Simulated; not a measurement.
**Two runs on ZrN**

System: ZrN (Fm-3m, 2 atoms in the cell).
Method of run A: Kohn-Sham DFT of a periodic cell, revPBE with D4, built-in PAW, no spin polarisation.

The structure derives from an entry of the Crystallography Open Database. Text and figures count atoms from 1; the logs count them from 0 in places.

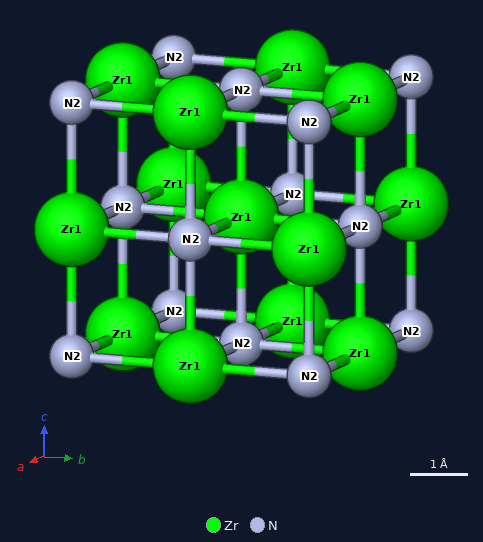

**Figure 1.** The starting structure (ball-and-stick view of the cell 4 times as large as that of the calculation, set on its symmetry axes, seen slightly off an axis; atoms are numbered from 1 in the order of the input). Near neighbours in the crystal (not all of them lie inside the picture): Zr has 6 N at 2.30 Å; N has 6 Zr at 2.30 Å.

### Input file, run A
```yaml
crystal:
  lattice:
    - [0.0, 2.3, 2.3]
    - [2.3, 0.0, 2.3]
    - [2.3, 2.3, 0.0]
  atoms:
    - { symbol: Zr, position: [0.5, 0.5, 0.5] }
    - { symbol: "N", position: [0.0, 0.0, 0.0] }
hamiltonian:
  xc: revpbe
  pseudopotentials: { kind: paw }
  dispersion: d4
kpoints:
  mp_grid: { grid: [10, 10, 10] }
scf:
  occupations: { method: fermi_dirac, width: 0.05 }
output:
  forces: true
  stress: true
relax:
  f_tol: 0.01
  max_steps: 40
  cell: { stress_tol: 0.05 }
```

Command:
```bash
dft run input.yaml --threads 2 --pin off --max-ram 5632MiB --backend cpu --events-out ev --progress --plain --runs-dir out
```

Hardware: 2 threads of Arm Neoverse V1, 24 GiB of memory available, shared host.

### Output, shortened to warnings, some set-up lines, iterations and results (run A)
```
Basis set: ecut = 420 eV, 531 PW (Γ), exchange–correlation on 48×48×48 points (8 copies of the dense FFT grid, shifted against one another)
Symmetry: 48 space group operations
k-points: 47 of 1000
Initial density: superposition of atomic densities (neutral atoms: chi_scale 0, normalization atom), corrected by the library's trained network
[...]
SCF iter   1: F=—  HF=-4578.141371 eV  |F-HF|=—  |Δ(HF+E_count)|=         —  Δρ=2.16e-3  dr2=3.01e-4  ethr=1.77e-3  ⟨swp⟩=5.0  Hψ=3000  notcnv=0
SCF iter   2: F=—  HF=-4578.141213 eV  |F-HF|=—  |Δ(HF+E_count)|=   1.58e-4  Δρ=1.10e-3  dr2=7.91e-5  ethr=1.77e-6  ⟨swp⟩=2.0  Hψ=1349  notcnv=0
SCF iter   3: F=—  HF=-4578.141264 eV  |F-HF|=—  |Δ(HF+E_count)|=   5.05e-5  Δρ=2.14e-4  dr2=7.13e-6  ethr=4.65e-7  ⟨swp⟩=1.8  Hψ=820  notcnv=0
SCF iter   4: F=-4578.141263 eV  HF=-4578.141263 eV  |F-HF|=3.52e-8  |Δ(HF+E_count)|=   6.74e-7  Δρ=2.02e-5  dr2=5.48e-8  ethr=4.19e-8  ⟨swp⟩=2.1  Hψ=984  notcnv=0
SCF iter   5: F=-4578.141263 eV  HF=-4578.141263 eV  |F-HF|=2.28e-10  |Δ(HF+E_count)|=   5.10e-8  Δρ=6.12e-6  dr2=5.23e-9  ethr=3.22e-10  ⟨swp⟩=2.6  Hψ=1010  notcnv=0
[... 48 lines ...]
SCF iter   5: F=-4578.156380 eV  HF=-4578.156380 eV  |F-HF|=9.09e-13  |Δ(HF+E_count)|=  1.82e-12  Δρ=5.91e-8  dr2=2.54e-13  ethr=1.00e-12  ⟨swp⟩=1.0  Hψ=611  notcnv=0
SCF iter   6: F=-4578.156380 eV  HF=-4578.156380 eV  |F-HF|=0.00e0  |Δ(HF+E_count)|=  1.82e-12  Δρ=2.85e-8  dr2=5.88e-14  ethr=1.00e-12  ⟨swp⟩=1.0  Hψ=611  notcnv=0
SCF iter   7: F=-4578.156380 eV  HF=-4578.156380 eV  |F-HF|=9.09e-13  |Δ(HF+E_count)|=    0.00e0  Δρ=1.14e-8  dr2=9.63e-15  ethr=1.00e-12  ⟨swp⟩=2.2  Hψ=1830  notcnv=0
SCF 7 converged in 7 iterations: F = -4578.156380 eV  dr2 = 9.63e-15
relax step   7: F+E_penalty+E_count = -4578.15638036 eV  Δ(F+E_penalty+E_count) = -9.095e-13 eV  max|allowed force component| = 4.996e-29 eV/Å  Δτ_max = 0.0000 Å  P = -0.001 …
basis re-selected at this cell: Δ(F+E_penalty+E_count) = -9.095e-13 eV, ΔP = -0.000 GPa vs the last step (what re-selecting the basis moved, of the pressure what is left beyond the Pulay correction that the steps carried, after the strain that the cell walked since its last selection, with what the …
SCF converged after 7 iterations
Free energy (F): -4578.156380 eV
Harris-Foulkes:  -4578.156380 eV  (|F-HF|=9.09e-13)
Internal energy: -4578.150142 eV  (E = F + TS)
E sigma→0 (E₀):  -4578.153261 eV
Entropy (-TS):   -0.006238 eV (-3.119 meV/atom)
Fermi energy:    18.155560 eV
--- Per-component energies (eV) ---
  E_band       = -19.023004
  E_kinetic    = 469.094953
  E_local      = -610.875739  (includes V_loc(G=0)·N_el)
  E_nonlocal   = 122.095357
  E_hartree    = 184.787359
  E_xc         = -225.028047
  E_vxc        = -271.436526  (∫ρ·V_xc dr)
  E_paw        = -3086.053726  (= ΣΔE_a)
  E_vpaw       = -97.475887  (= ΣTr[D̂ρ^β])
  E_aug_tail   = 0.000119  (compensation charges beyond the density's cutoff)
  E_ewald      = -1431.085395
  E_disp       = -1.015293  (pairwise vdW)
  E_core_change = -0.069731  (= ΣΔE_core)
  E_smearing   = -0.006238  (= −TS)
  E_closure    = 0.000000  (closes the sum)
  Σ components = -4578.156380   (vs F -4578.156380, Δ=0.00e0)
--- Forces (eV/Å), atoms counted from 1 ---
  atom   1  Zr     0.00000000    -0.00000000     0.00000000
  atom   2  N     -0.00000000    -0.00000000    -0.00000000
  max |Σ_I F_I| component: 9.36e-29 eV/Å
--- Stress (GPa, compression-positive) ---
       -0.000637       0.000000      -0.000000
       -0.000000      -0.000637       0.000000
       -0.000000      -0.000000      -0.000637
  P = ⅓ Tr σ = -0.0006 GPa (-0.006 kbar)
--- Relaxed structure (5 steps of the walk, 5 accepted, 2 SCFs on fresh bases) ---
  F+E_penalty+E_count = -4578.15638036 eV   max|allowed force component| = 4.996e-29 eV/Å   (the final SCF, on the basis selected at the relaxed cell)
  cell:  # Å, volume = 23.6446 Å³
    - [1.875685221957285e-34, 2.278071203523696, 2.278071203523696]
    - [2.278071203523696, 1.1424767961607027e-34, 2.278071203523696]
    - [2.278071203523696, 2.278071203523696, 1.219779319613145e-33]
  atoms:
    - { symbol: Zr, position: [0.49999999999999994, 0.49999999999999994, 0.49999999999999994] }
[...]
```

Run B used a changed input.

### The two runs side by side

| quantity | run A | run B |
| --- | --- | --- |
| outcome | converged | converged |
| free energy per atom (eV) | −2289.0782 | −2288.5832 |
| energy per atom, smearing taken to zero (eV) | −2289.0766 | −2288.5816 |
| pressure (GPa) | 0.00 | 0.01 |
| volume per atom (Å³) | 11.82 | 12.26 |
| largest force (eV/Å) | 0.000 | 0.000 |
| SCF iterations | 44 | 26 |
| irreducible k-points | 47 | 47 |
| wall time (shared host) | 5.3 s | 2.4 s |

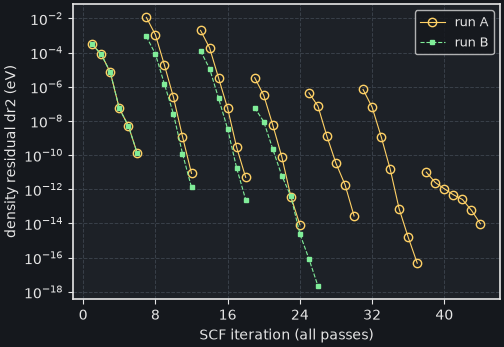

**Figure 2.** Convergence of the two runs: density residual dr2 against the SCF iteration. A break in a curve parts two SCF passes. Run A takes 44 iterations in all, and run B takes 26.

Which change of the input explains these differences?

The change (lines with − go, lines with + come):
```diff
-  dispersion: d4
```

The total energies belong to different models, so their difference says nothing on which is more stable or more accurate. The volume per atom goes from 11.82 to 12.26 Å³. The SCF takes 26 iterations over all geometry steps against 44. On the same kind of shared host run B took about 0.45 times as long.

### Output, shortened to warnings, some set-up lines, iterations and results (run B)
```
Basis set: ecut = 420 eV, 531 PW (Γ), exchange–correlation on 48×48×48 points (8 copies of the dense FFT grid, shifted against one another)
Symmetry: 48 space group operations
k-points: 47 of 1000
Initial density: superposition of atomic densities (neutral atoms: chi_scale 0, normalization atom), corrected by the library's trained network
[...]
SCF iter   1: F=—  HF=-4577.165314 eV  |F-HF|=—  |Δ(HF+E_count)|=         —  Δρ=2.16e-3  dr2=3.01e-4  ethr=1.77e-3  ⟨swp⟩=5.0  Hψ=3000  notcnv=0
SCF iter   2: F=—  HF=-4577.165157 eV  |F-HF|=—  |Δ(HF+E_count)|=   1.58e-4  Δρ=1.10e-3  dr2=7.91e-5  ethr=1.77e-6  ⟨swp⟩=2.0  Hψ=1349  notcnv=0
SCF iter   3: F=—  HF=-4577.165207 eV  |F-HF|=—  |Δ(HF+E_count)|=   5.05e-5  Δρ=2.14e-4  dr2=7.13e-6  ethr=4.65e-7  ⟨swp⟩=1.8  Hψ=820  notcnv=0
SCF iter   4: F=-4577.165207 eV  HF=-4577.165207 eV  |F-HF|=3.52e-8  |Δ(HF+E_count)|=   6.74e-7  Δρ=2.02e-5  dr2=5.48e-8  ethr=4.19e-8  ⟨swp⟩=2.1  Hψ=984  notcnv=0
SCF iter   5: F=-4577.165207 eV  HF=-4577.165207 eV  |F-HF|=2.28e-10  |Δ(HF+E_count)|=   5.10e-8  Δρ=6.12e-6  dr2=5.23e-9  ethr=3.22e-10  ⟨swp⟩=2.6  Hψ=1010  notcnv=0
[... 24 lines ...]
SCF iter   6: F=-4577.166381 eV  HF=-4577.166381 eV  |F-HF|=2.73e-12  |Δ(HF+E_count)|=  9.09e-13  Δρ=5.09e-9  dr2=2.49e-15  ethr=1.00e-12  ⟨swp⟩=1.0  Hψ=611  notcnv=0
SCF iter   7: F=-4577.166381 eV  HF=-4577.166381 eV  |F-HF|=0.00e0  |Δ(HF+E_count)|=  2.73e-12  Δρ=7.56e-10  dr2=8.64e-17  ethr=1.00e-12  ⟨swp⟩=1.0  Hψ=611  notcnv=0
SCF iter   8: F=-4577.166381 eV  HF=-4577.166381 eV  |F-HF|=9.09e-13  |Δ(HF+E_count)|=  2.73e-12  Δρ=1.25e-10  dr2=2.21e-18  ethr=1.00e-12  ⟨swp⟩=2.0  Hψ=1629  notcnv=0
SCF 4 converged in 8 iterations: F = -4577.166381 eV  dr2 = 2.21e-18
relax step   4: F+E_penalty+E_count = -4577.16638059 eV  Δ(F+E_penalty+E_count) = -4.438e-4 eV  max|allowed force component| = 5.916e-29 eV/Å  Δτ_max = 0.0000 Å  P = +0.010 …
basis re-selected at this cell: Δ(F+E_penalty+E_count) = -4.438e-4 eV, ΔP = +0.025 GPa vs the last step (what re-selecting the basis moved, of the pressure what is left beyond the Pulay correction that the steps carried, after the strain that the cell walked since its last selection, with what the …
SCF converged after 8 iterations
Free energy (F): -4577.166381 eV
Harris-Foulkes:  -4577.166381 eV  (|F-HF|=9.09e-13)
Internal energy: -4577.159917 eV  (E = F + TS)
E sigma→0 (E₀):  -4577.163149 eV
Entropy (-TS):   -0.006464 eV (-3.232 meV/atom)
Fermi energy:    17.468803 eV
--- Per-component energies (eV) ---
  E_band       = -30.501323
  E_kinetic    = 466.432572
  E_local      = -631.952246  (includes V_loc(G=0)·N_el)
  E_nonlocal   = 121.989249
  E_hartree    = 190.333615
  E_xc         = -224.250790
  E_vxc        = -270.375748  (∫ρ·V_xc dr)
  E_paw        = -3085.869456  (= ΣΔE_a)
  E_vpaw       = -97.262494  (= ΣTr[D̂ρ^β])
  E_aug_tail   = 0.000114  (compensation charges beyond the density's cutoff)
  E_ewald      = -1413.773242
  E_core_change = -0.069731  (= ΣΔE_core)
  E_smearing   = -0.006464  (= −TS)
  E_closure    = 0.000000  (closes the sum)
  Σ components = -4577.166381   (vs F -4577.166381, Δ=0.00e0)
--- Forces (eV/Å), atoms counted from 1 ---
  atom   1  Zr     0.00000000    -0.00000000    -0.00000000
  atom   2  N     -0.00000000     0.00000000     0.00000000
  max |Σ_I F_I| component: 1.09e-28 eV/Å
--- Stress (GPa, compression-positive) ---
        0.010282      -0.000000      -0.000000
       -0.000000       0.010282      -0.000000
       -0.000000      -0.000000       0.010282
  P = ⅓ Tr σ = 0.0103 GPa (0.103 kbar)
--- Relaxed structure (3 steps of the walk, 3 accepted, 1 SCFs on fresh bases) ---
  F+E_penalty+E_count = -4577.16638059 eV   max|allowed force component| = 5.916e-29 eV/Å   (the final SCF, on the basis selected at the relaxed cell)
  cell:  # Å, volume = 24.5239 Å³
    - [-1.6295331905812595e-33, 2.305966989702329, 2.305966989702329]
    - [2.305966989702329, -3.057223219737353e-34, 2.305966989702329]
    - [2.305966989702329, 2.305966989702329, -6.104587840021415e-34]
  atoms:
    - { symbol: Zr, position: [0.49999999999999994, 0.49999999999999994, 0.49999999999999994] }
    - { symbol: N, position: [8.72250880615987e-37, -3.05287808214134e-36, -4.7973798433624065e-36] }
```

For both runs: Points of doubt noted for this run: forces on files of another functional. The cell holds an odd number of electrons but the run has no spin polarisation.
